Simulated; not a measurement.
Run report: TaN, geometry relaxation

System: TaN (2 atoms in the cell).
Method: DFT r2SCAN, scalar-relativistic, plane waves, PAW, no spin polarisation.

The structure derives from an entry of the Crystallography Open Database. It belongs to a series of runs on one base structure; here: relaxed at 50 GPa. Figures and captions count atoms from 1; the log counts them from 0 in places.

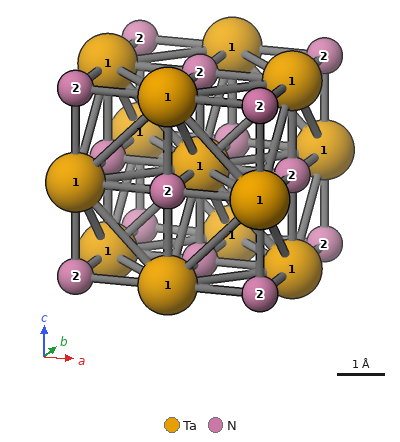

Figure 1. The structure as given in the input (ball-and-stick view of the cell 4 times as large as that of the calculation, set on its symmetry axes, seen slightly off an axis; atoms are numbered from 1 in the order of the input). An atom can appear more than once, as a periodic image. Near neighbours in the periodic cell (some may lie outside the picture): Ta has 6 N at 2.12 Å and 12 Ta at 2.99 Å; N has 6 Ta at 2.12 Å.

**The input**
```yaml
crystal:
  lattice:
    - [0.0, 2.1161458781, 2.1161458781]
    - [2.1161458781, 0.0, 2.1161458781]
    - [2.1161458781, 2.1161458781, 0.0]
  atoms:
    - { symbol: Ta, position: [0.5, 0.5, 0.5] }
    - { symbol: "N", position: [0.0, 0.0, 0.0] }
basis:
  ecutwfc: 500
kpoints:
  mp_grid: { grid: [16, 16, 16] }
hamiltonian:
  xc: r2scan
scf:
  occupations: { method: gaussian, width: 0.1 }
output:
  forces: true
  stress: true
  eigenvalues: true
  write_density: true
  write_potential: true
  elf: true
  volumetric_format: npy
relax:
  adjacent_minimum: "off"
  f_tol: 0.008
  max_steps: 50
  cell: { stress_tol: 0.08, p_target: 50.0 }
```

Machine: 1 thread of AMD EPYC (Zen 5), 64 GiB of memory available, shared host.

Launched with:
```bash
dft run input.yaml --threads 1 --pin off --max-ram 2560MiB --backend cpu --events-out ev --progress --plain --runs-dir out
```

**What the program printed**
```
Engine: dft, x86_64-unknown-linux-gnu
Pseudopotentials: kind: paw
Pseudopotential: Ta, paw, valence charge 13, recommended cutoff 500 eV (meta_gga), Ta.paw
Pseudopotential: N, paw, valence charge 5, recommended cutoff 500 eV (meta_gga), N.paw
Functional definition: r2SCAN
  parameter k0 = 0.174
  parameter k1 = 0.065
  parameter a1 = 4.9479
  exchange = r2scan_x(k0 = k0, k1 = k1, a1 = a1)
  correlation = r2scan_c
Crystal: 2 atoms, lattice volume = 18.953 Å³
Basis set: ecut = 500 eV, 531 PW (Γ), exchange–correlation on 96×96×96 points (64 copies of the dense FFT grid, shifted against one another)
Bands: 13, of which v1, the nominal top of the filled ones, is band 9 counted from 1 (8 counted from 0)
Symmetry: 48 space group operations
Space group: Fm-3m (ITA 225), of the structure as read, at distance tolerance 2.7e-5 Å
k-points: 145 of 4096
Non-local potential: Ta, projectors of the file, l = 0: 3, l = 1: 2, l = 2: 2, l = 3: 1
Non-local potential: N, projectors of the file, l = 0: 2, l = 1: 2, l = 2: 1
PAW form: soft (Blöchl's): semilocal exchange-correlation on the pseudo side does not see the compensation charge
PAW frozen core: Ta, regenerated for the run's functional (the file was generated under x = pbe(κ = 0.804, μ = 0.2195149727645171), c = pbe(β = 0.06672455060314922))
PAW frozen core: N, regenerated for the run's functional (the file was generated under x = pbe(κ = 0.804, μ = 0.2195149727645171), c = pbe(β = 0.06672455060314922))
PAW one-centre angular grid: Ta, 590 points (default); XC on 160 Gauss nodes
PAW one-centre angular grid: N, 302 points (default); XC on 160 Gauss nodes
Initial density: superposition of atomic densities (neutral atoms: chi_scale 0, normalization atom), corrected by the library's trained network
Initial wavefunctions: pseudopotential atomic-orbital guess
Functional: x = r2scan, c = r2scan; τ floored in thin density (d = 2e-4 eV/Å³)
SCF iter   1: F=—  HF=-10330.626643 eV  |F-HF|=—  |Δ(HF+E_count)|=         —  Δρ=7.38e-3  dr2=3.58e-3  dr2_τ=1.94e-1  ethr=1.77e-3  ⟨swp⟩=5.9  Hψ=23677  notcnv=0  defer=46
automatic band count: the SCF goes on with 17 bands, as 13 were too few: the levels above may hold too much charge
preconditioner: auto → none  [metal: Δε(μ)=0.019 eV  Ē_g=17.974 eV  σ=0.100 eV  W_gap=0.11  n_scr=8 (ndim 8)  ℏωp=27.0 eV  f_vac=0.000  D(μ)=0.98/eV (n_scr^D=14)  sad-step TF]
SCF iter   2: F=—  HF=-10330.720518 eV  |F-HF|=—  |Δ(HF+E_count)|=   9.39e-2  Δρ=6.45e-3  dr2=5.11e-3  dr2_τ=3.85e-4  ethr=1.99e-5  ⟨swp⟩=2.0  Hψ=5712  notcnv=0  defer=378
SCF iter   3: F=—  HF=-10330.720801 eV  |F-HF|=—  |Δ(HF+E_count)|=   2.83e-4  Δρ=3.53e-3  dr2=8.02e-4  dr2_τ=1.78e-4  ethr=1.99e-5  ⟨swp⟩=2.1  Hψ=2751  notcnv=0  defer=378
SCF iter   4: F=—  HF=-10330.721359 eV  |F-HF|=—  |Δ(HF+E_count)|=   5.58e-4  Δρ=1.79e-3  dr2=6.41e-4  dr2_τ=4.44e-5  ethr=4.46e-6  ⟨swp⟩=2.8  Hψ=3325  notcnv=0  defer=378
SCF iter   5: F=—  HF=-10330.721213 eV  |F-HF|=—  |Δ(HF+E_count)|=   1.46e-4  Δρ=5.45e-4  dr2=5.65e-5  dr2_τ=2.44e-6  ethr=3.56e-6  ⟨swp⟩=1.5  Hψ=2303  notcnv=0  defer=378
SCF iter   6: F=—  HF=-10330.721202 eV  |F-HF|=—  |Δ(HF+E_count)|=   1.15e-5  Δρ=2.10e-5  dr2=7.18e-8  dr2_τ=1.28e-8  ethr=5.56e-10  ⟨swp⟩=13.0  Hψ=18363  notcnv=0
SCF iter   7: F=-10330.721202 eV  HF=-10330.721202 eV  |F-HF|=1.01e-9  |Δ(HF+E_count)|=   8.66e-9  Δρ=4.49e-6  dr2=3.87e-9  dr2_τ=4.71e-10  ethr=3.99e-10  ⟨swp⟩=6.1  Hψ=12189  notcnv=0
SCF 1 converged in 7 iterations: F = -10330.721202 eV  dr2 = 3.87e-9
  greatest PAW one-centre occupation: 0.998 electrons in one spin orbital (limit 2), on the Ta atom at site 0 (counted from 0), in its partial waves of l = 0
relax step   1: F+E_penalty+E_count = -10330.72120176 eV  Δ(F+E_penalty+E_count) = +0.000e0 eV  max|allowed force component| = 8.336e-29 eV/Å  Δτ_max = 0.0000 Å  P = +51.498 GPa  Ω = 18.953 Å³  (7 SCF iters, dr2 threshold 1.00e-7 eV, accepted)
Crystal: 2 atoms, lattice volume = 19.031 Å³
Bands: 17, of which v1, the nominal top of the filled ones, is band 9 counted from 1 (8 counted from 0)
Initial density: handed on by an earlier stage of this run
Initial wavefunctions: those handed on with the density
iter 1 solved again at ethr=3.04e-7 eV; its pass at ethr=3.10e-3 eV (dr2=5.48e-5 eV) is discarded
SCF iter   1: F=—  HF=-10330.745420 eV  |F-HF|=—  |Δ(HF+E_count)|=         —  Δρ=5.55e-4  dr2=4.91e-5  dr2_τ=3.36e-4  ethr=3.04e-7  ⟨swp⟩=2.0  Hψ=13337  notcnv=0
preconditioner: auto → none  [metal: Δε(μ)=0.030 eV  Ē_g=17.882 eV  σ=0.100 eV  W_gap=0.17  n_scr=8 (ndim 8)  ℏωp=26.9 eV  f_vac=0.000  D(μ)=0.97/eV (n_scr^D=14)]
SCF iter   2: F=—  HF=-10330.745848 eV  |F-HF|=—  |Δ(HF+E_count)|=   4.28e-4  Δρ=1.73e-4  dr2=4.02e-6  dr2_τ=1.58e-6  ethr=2.73e-7  ⟨swp⟩=2.1  Hψ=3597  notcnv=0
SCF iter   3: F=—  HF=-10330.745850 eV  |F-HF|=—  |Δ(HF+E_count)|=   1.64e-6  Δρ=5.94e-5  dr2=3.28e-7  dr2_τ=1.68e-7  ethr=2.23e-8  ⟨swp⟩=2.6  Hψ=3722  notcnv=0
SCF iter   4: F=-10330.745850 eV  HF=-10330.745850 eV  |F-HF|=7.66e-9  |Δ(HF+E_count)|=   4.67e-7  Δρ=2.27e-5  dr2=4.72e-8  dr2_τ=7.32e-9  ethr=1.11e-9  ⟨swp⟩=10.1  Hψ=15148  notcnv=0
SCF 2 converged in 4 iterations: F = -10330.745850 eV  dr2 = 4.72e-8
relax step   2: F+E_penalty+E_count = -10330.74585027 eV  Δ(F+E_penalty+E_count) = -2.465e-2 eV  max|allowed force component| = 1.157e-29 eV/Å  Δτ_max = 0.0000 Å  P = +49.185 GPa  Ω = 19.031 Å³  energy of the carried Pulay correction = -4.963e-5 eV  (4 SCF iters, dr2 threshold 2.00e-7 eV, accepted)
Crystal: 2 atoms, lattice volume = 19.003 Å³
iter 1 solved again at ethr=4.37e-8 eV; its pass at ethr=3.10e-3 eV (dr2=7.86e-6 eV) is discarded
SCF iter   1: F=—  HF=-10330.737220 eV  |F-HF|=—  |Δ(HF+E_count)|=         —  Δρ=2.13e-4  dr2=7.13e-6  dr2_τ=4.15e-5  ethr=4.37e-8  ⟨swp⟩=2.0  Hψ=13306  notcnv=0
preconditioner: auto → none  [metal: Δε(μ)=0.028 eV  Ē_g=17.909 eV  σ=0.100 eV  W_gap=0.15  n_scr=8 (ndim 8)  ℏωp=26.9 eV  f_vac=0.000  D(μ)=0.97/eV (n_scr^D=14)]
SCF iter   2: F=—  HF=-10330.737272 eV  |F-HF|=—  |Δ(HF+E_count)|=   5.23e-5  Δρ=5.73e-5  dr2=4.69e-7  dr2_τ=2.50e-7  ethr=3.96e-8  ⟨swp⟩=2.1  Hψ=3495  notcnv=0
SCF iter   3: F=-10330.737272 eV  HF=-10330.737272 eV  |F-HF|=3.46e-8  |Δ(HF+E_count)|=   1.22e-7  Δρ=2.25e-5  dr2=6.25e-8  dr2_τ=1.89e-8  ethr=1.11e-9  ⟨swp⟩=10.2  Hψ=15604  notcnv=0
SCF 3 converged in 3 iterations: F = -10330.737272 eV  dr2 = 6.25e-8
relax step   3: F+E_penalty+E_count = -10330.73727225 eV  Δ(F+E_penalty+E_count) = +8.578e-3 eV  max|allowed force component| = 6.574e-30 eV/Å  Δτ_max = 0.0000 Å  P = +50.001 GPa  Ω = 19.003 Å³  energy of the carried Pulay correction = -3.212e-5 eV  (3 SCF iters, dr2 threshold 2.00e-7 eV, accepted)
Initial wavefunctions: pseudopotential atomic-orbital guess (no wavefunctions were taken with the density)
iter 1 solved again at ethr=5.79e-9 eV; its pass at ethr=3.10e-3 eV (dr2=1.04e-6 eV) is discarded
SCF iter   1: F=—  HF=-10330.737303 eV  |F-HF|=—  |Δ(HF+E_count)|=         —  Δρ=2.51e-5  dr2=6.60e-8  dr2_τ=2.91e-8  ethr=5.79e-9  ⟨swp⟩=3.2  Hψ=19746  notcnv=0
preconditioner: auto → none  [metal: Δε(μ)=0.028 eV  Ē_g=17.907 eV  σ=0.100 eV  W_gap=0.16  n_scr=8 (ndim 8)  ℏωp=26.9 eV  f_vac=0.000  D(μ)=0.97/eV (n_scr^D=14)]
SCF iter   2: F=—  HF=-10330.737303 eV  |F-HF|=—  |Δ(HF+E_count)|=   6.00e-8  Δρ=1.33e-5  dr2=1.23e-8  dr2_τ=2.78e-9  ethr=3.67e-10  ⟨swp⟩=2.1  Hψ=3144  notcnv=0
SCF iter   3: F=—  HF=-10330.737303 eV  |F-HF|=—  |Δ(HF+E_count)|=   1.21e-8  Δρ=6.19e-6  dr2=5.99e-9  dr2_τ=1.28e-9  ethr=6.82e-11  ⟨swp⟩=2.6  Hψ=3578  notcnv=0
SCF iter   4: F=—  HF=-10330.737303 eV  |F-HF|=—  |Δ(HF+E_count)|=   1.06e-9  Δρ=1.12e-6  dr2=7.80e-11  dr2_τ=1.58e-11  ethr=3.33e-11  ⟨swp⟩=2.1  Hψ=3121  notcnv=0
SCF iter   5: F=-10330.737303 eV  HF=-10330.737303 eV  |F-HF|=1.82e-12  |Δ(HF+E_count)|=  9.28e-11  Δρ=1.45e-7  dr2=1.18e-12  dr2_τ=1.42e-13  ethr=1.00e-12  ⟨swp⟩=6.4  Hψ=9369  notcnv=0
SCF 4 converged in 5 iterations: F = -10330.737303 eV  dr2 = 1.18e-12
relax step   4: F+E_penalty+E_count = -10330.73730314 eV  Δ(F+E_penalty+E_count) = -3.089e-5 eV  max|allowed force component| = 5.160e-30 eV/Å  Δτ_max = 0.0000 Å  P = +49.999 GPa  Ω = 19.003 Å³  stress off target by 9.46e-4 GPa  SCF on the basis re-selected at this cell (its energy is not comparable with the rows above)  (5 SCF iters)
```

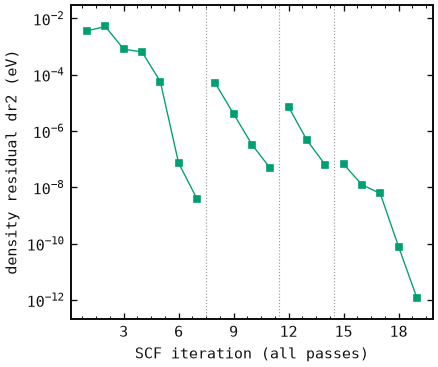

Figure 2. Convergence of the self-consistent field: density residual dr2 against the SCF iteration. The dotted lines part the SCF passes of the relaxation: geometry steps, rejected trials and re-solves on a re-selected basis. The passes take 7, 4, 3 and 5 iterations.

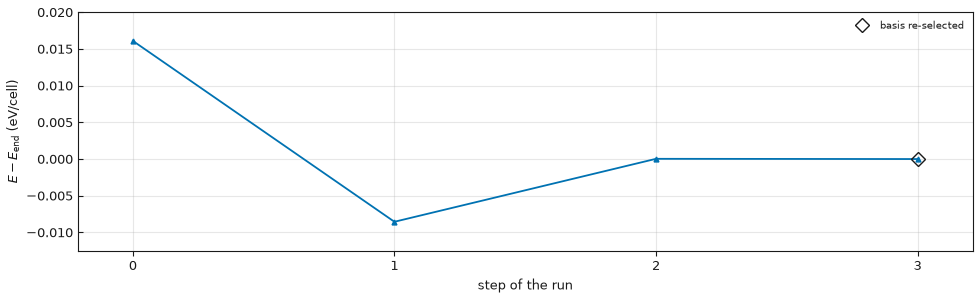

Figure 3. Progress of the relaxation, step by step (the first geometry is step 0 here and step 1 in the log). No atom moves by more than 0.005 Å relative to the cell. The energy falls by 16.1 meV per cell of the calculation in 2 geometry steps. All forces vanish by symmetry, so only the cell relaxes. Pressure: 51.50 GPa at the start and 50.00 GPa at the end. A last SCF at the same geometry on a re-selected plane-wave basis shifts the energy by next to nothing (0.0 meV per cell of the calculation).

```
basis re-selected at this cell: Δ(F+E_penalty+E_count) = -3.089e-5 eV, ΔP = -0.002 GPa vs the last step (what re-selecting the basis moved, of the pressure what is left beyond the Pulay correction that the steps carried, after the strain that the cell walked since its last selection, with what the two solves' SCF thresholds leave and, on support functions, any second-order correction that the steps lacked; it is no measure of the basis error at this ecutwfc). This SCF's stress stands 9.46e-4 GPa from its target on what of the cell is left free (relax.cell.stress_tol is 8.00e-2 GPa) and its largest allowed force component is 5.16e-30 eV/Å (relax.f_tol is 8.00e-3 eV/Å): within both
SCF converged after 5 iterations
Free energy (F): -10330.737303 eV
Harris-Foulkes:  -10330.737303 eV  (|F-HF|=1.82e-12)
Internal energy: -10330.732436 eV  (E = F + TS)
E sigma→0 (E₀):  -10330.734869 eV
Entropy (-TS):   -0.004868 eV (-2.434 meV/atom)
Fermi energy:    24.510636 eV
--- Per-component energies (eV) ---
  E_band       = -15.319743
  E_kinetic    = 512.512651
  E_local      = -507.952486  (includes V_loc(G=0)·N_el)
  E_nonlocal   = 61.726699
  E_hartree    = 178.694537
  E_xc         = -268.518374
  E_vxc        = -312.581028  (∫ρ·V_xc dr)
  E_paw        = -8553.856593  (= ΣΔE_a)
  E_vpaw       = -142.554511  (= ΣTr[D̂ρ^β])
  E_aug_tail   = 0.000130  (compensation charges beyond the density's cutoff)
  E_vtau       = 16.139732  (kinetic-family band-sum trace: ∫τ·v_τ [+ j·A + Jᵃ·Aᵃ] dr)
  E_ewald      = -1752.553156
  E_core_change = -0.785845  (= ΣΔE_core)
  E_smearing   = -0.004868  (= −TS)
  E_closure    = 0.000000  (closes the sum)
  Σ components = -10330.737303   (vs F -10330.737303, Δ=0.00e0)
--- Forces (eV/Å), atoms counted from 1 ---
  atom   1  Ta     0.00000000     0.00000000     0.00000000
  atom   2  N     -0.00000000     0.00000000    -0.00000000
  max |Σ_I F_I| component: 1.02e-29 eV/Å
--- Stress (GPa, compression-positive) ---
       49.999054      -0.000000      -0.000000
        0.000000      49.999054       0.000000
       -0.000000       0.000000      49.999054
  P = ⅓ Tr σ = 49.9991 GPa (499.991 kbar)
--- Band table (eV; the first three rows and the last of 145) ---
  k-point 0: bands = ["-46.7984", "-12.3353", "-12.3353", "-12.3353", "3.5905", "20.0339", "20.0339", "20.0339", "22.0239", "22.0239", "22.0239", "24.7163", "24.7163", "27.3159", "34.1917", "51.4555", "51.4555"]
  k-point 1: bands = ["-46.7945", "-12.3920", "-12.3397", "-12.3397", "3.7102", "19.4851", "19.6423", "19.6423", "22.2087", "22.2087", "22.2902", "25.1719", "25.1719", "27.6054", "34.5360", "49.9492", "50.7020"]
  k-point 2: bands = ["-46.7833", "-12.5507", "-12.3522", "-12.3522", "4.0537", "18.3541", "18.8251", "18.8251", "22.6430", "22.6430", "22.7101", "26.2881", "26.2881", "28.3615", "35.4961", "47.5726", "48.9254"]
  k-point 144: bands = ["-46.6604", "-13.1114", "-13.1114", "-12.8182", "5.6803", "15.9329", "16.9066", "16.9066", "24.2706", "24.2706", "28.7905", "29.7779", "30.2638", "36.8389", "38.3009", "38.3009", "42.4395"]
--- Relaxed structure (3 steps of the walk, 3 accepted, 1 SCFs on fresh bases) ---
  F+E_penalty+E_count = -10330.73730314 eV   max|allowed force component| = 5.160e-30 eV/Å   (the final SCF, on the basis selected at the relaxed cell)
  cell:  # Å, volume = 19.0034 Å³
    - [3.948913325494082e-34, 2.118036340479297, 2.118036340479297]
    - [2.118036340479297, 5.34354750178296e-34, 2.118036340479297]
    - [2.118036340479297, 2.118036340479297, 5.725700404250129e-34]
  atoms:
    - { symbol: Ta, position: [0.5, 0.5, 0.5] }
    - { symbol: N, position: [-9.85954762387443e-35, 7.963480773129182e-35, 6.8258406626815e-35] }
```

**Trajectory as extended XYZ (Å, eV, eV/Å), 4 frames, from step=1 to step=4**
```
2
Lattice="0.0000 2.1161 2.1161 2.1161 0.0000 2.1161 2.1161 2.1161 0.0000" Properties=species:S:1:pos:R:3:forces:R:3 step=1 energy=-10330.72120 pressure_GPa=51.50
Ta    2.1161    2.1161    2.1161    0.0000   0.0000   0.0000
N     0.0000    0.0000    0.0000    0.0000   0.0000   0.0000
2
Lattice="0.0000 2.1191 2.1191 2.1191 0.0000 2.1191 2.1191 2.1191 0.0000" Properties=species:S:1:pos:R:3:forces:R:3 step=2 energy=-10330.74585 pressure_GPa=49.19
Ta    2.1191    2.1191    2.1191    0.0000   0.0000   0.0000
N     0.0000    0.0000    0.0000    0.0000   0.0000   0.0000
2
Lattice="0.0000 2.1180 2.1180 2.1180 0.0000 2.1180 2.1180 2.1180 0.0000" Properties=species:S:1:pos:R:3:forces:R:3 step=3 energy=-10330.73727 pressure_GPa=50.00
Ta    2.1180    2.1180    2.1180    0.0000   0.0000   0.0000
N     0.0000    0.0000    0.0000    0.0000   0.0000   0.0000
2
Lattice="0.0000 2.1180 2.1180 2.1180 0.0000 2.1180 2.1180 2.1180 0.0000" Properties=species:S:1:pos:R:3:forces:R:3 step=4 energy=-10330.73730 pressure_GPa=50.00
Ta    2.1180    2.1180    2.1180    0.0000   0.0000   0.0000
N     0.0000    0.0000    0.0000    0.0000   0.0000   0.0000
```

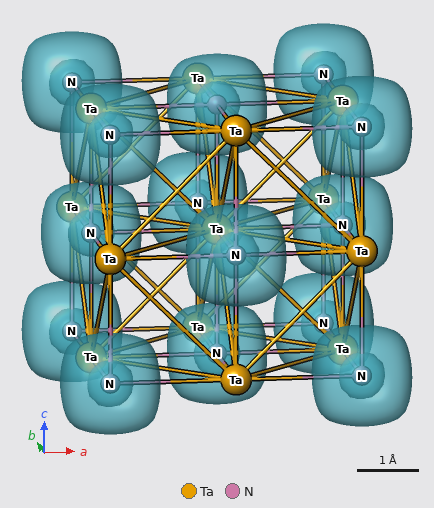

Figure 4. Isosurface of the ELF at 0.6 (cyan), seen at an oblique angle. Only the valence region is drawn (cores and ρ < 0.01 e/Å³ removed). Sticks mark near contacts. The outline is the cell set on symmetry axes. Values along some short contacts: Ta–N (2.12 Å): the ELF is about 0.15 at the midpoint (no shared pair; the contact is polar). Ta–Ta (3.00 Å): the ELF is about 0.20 at the midpoint; no localised pair between them. The fields are those of the smooth PAW valence density.

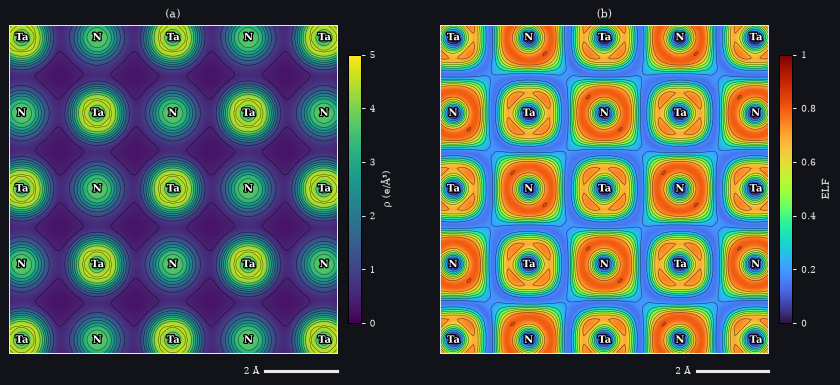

Figure 5. (a) valence pseudo-density; (b) ELF on the (100) plane of the conventional cell. The section cuts through Ta and N sites. Ta–N (2.12 Å): ρ is about 0.63 e/Å³ halfway; the ELF is about 0.15 at the midpoint (a polar contact without a shared pair, in a metal). Ta–Ta (3.00 Å): the density is about 0.27 e/Å³ at the midpoint; the ELF is about 0.20 at the midpoint; no shared electron pair. Away from the nuclei the density in this plane falls to 0.27 e/Å³ at its lowest. The strong features right at Ta lie inside the PAW spheres (semicore, d or f shells) and say nothing about bonding.

**Results in brief**

```json
{"quantity": "outcome", "value": "converged"}
{"quantity": "space group (tolerance 0.01 Å)", "value": "Fm-3m (225)"}
{"quantity": "electrons treated", "value": "18"}
{"quantity": "free energy", "value": "−10330.7373 eV"}
{"quantity": "Fermi energy", "value": "24.511 eV"}
{"quantity": "gap on the k-point mesh", "value": "none (metallic)"}
{"quantity": "pressure", "value": "50.00 GPa"}
{"quantity": "final volume", "value": "19.00 Å³"}
{"quantity": "largest force (length of the vector) at the end", "value": "under 0.001 eV/Å"}
{"quantity": "final cell", "value": "a = 2.995 Å, b = 2.995 Å, c = 2.995 Å, α = 60.00°, β = 60.00°, γ = 60.00°"}
{"quantity": "wall time", "value": "9.1 s"}
{"quantity": "peak memory", "value": "0.48 GiB"}
```

**Notes**

Spin–orbit coupling is left out, which matters for Ta. The cell was relaxed to the target pressure of the input; what is minimised is then the enthalpy E + pV.
